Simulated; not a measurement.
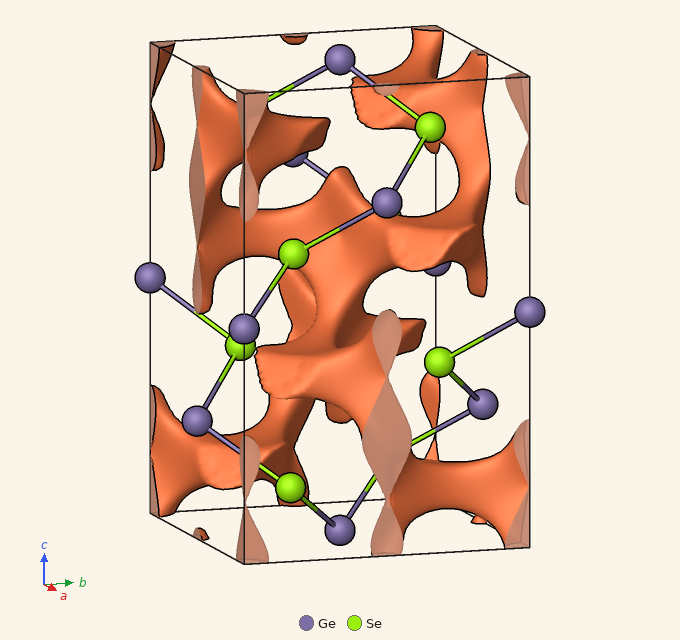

Bond-valence mismatch map for Li+ in GeSe2 in space group I-42d: the orange surface encloses the points where |V − 1| < 0.4 v.u. (1×1×1 cells, view slightly off an axis). Pale faces close the region where the drawn box cuts it.

At each point the valence sum V of a Li+ ion is computed from the anions within 5 Å (s = exp((R0 − d)/b), R0 fitted to published crystal structures with b = 0.37 Å; R0: Li+–Se 2.032 Å). Points too close to the other cations are excluded (2.0 Å from Ge). Li+ is a guest here, not part of the formula. This is an empirical screen for pathways, not an energy calculation.

Origin of the cell: the geometry relaxed with DFT PBE, scalar-relativistic, plane waves, PAW.

```
Ge Se
1.0
     6.06588    0.00000    0.00000
     0.00000    6.06588    0.00000
     0.00000    0.00000    9.64920
Ge Se
4 8
Direct
  0.50000 0.50000 0.00000
  0.50000 0.00000 0.25000
  0.00000 0.00000 0.50000
  0.00000 0.50000 0.75000
  0.73383 0.25000 0.12500
  0.75000 0.76617 0.37500
  0.26617 0.75000 0.12500
  0.25000 0.23383 0.37500
  0.23383 0.75000 0.62500
  0.25000 0.26617 0.87500
  0.76617 0.25000 0.62500
  0.75000 0.73383 0.87500
```

How are the low-mismatch regions connected?

The regions form a three-dimensional network.

At which mismatch do paths open?

From a mismatch of about 0.20 v.u. the regions form a three-dimensional network. These are grid estimates, good to about 0.1 v.u.

Cost: a run of the PBE cell relaxation behind this (6 atoms in its input) needed 20 s (wall time) on 4 threads of Arm Neoverse V1, with a peak memory of 0.67 GiB. Command: `dft run input.yaml --threads 4 --pin off --max-ram 9216MiB --backend cpu --events-out ev --progress --plain --runs-dir out`. The host was shared, so the time is rough. The program was a development build.
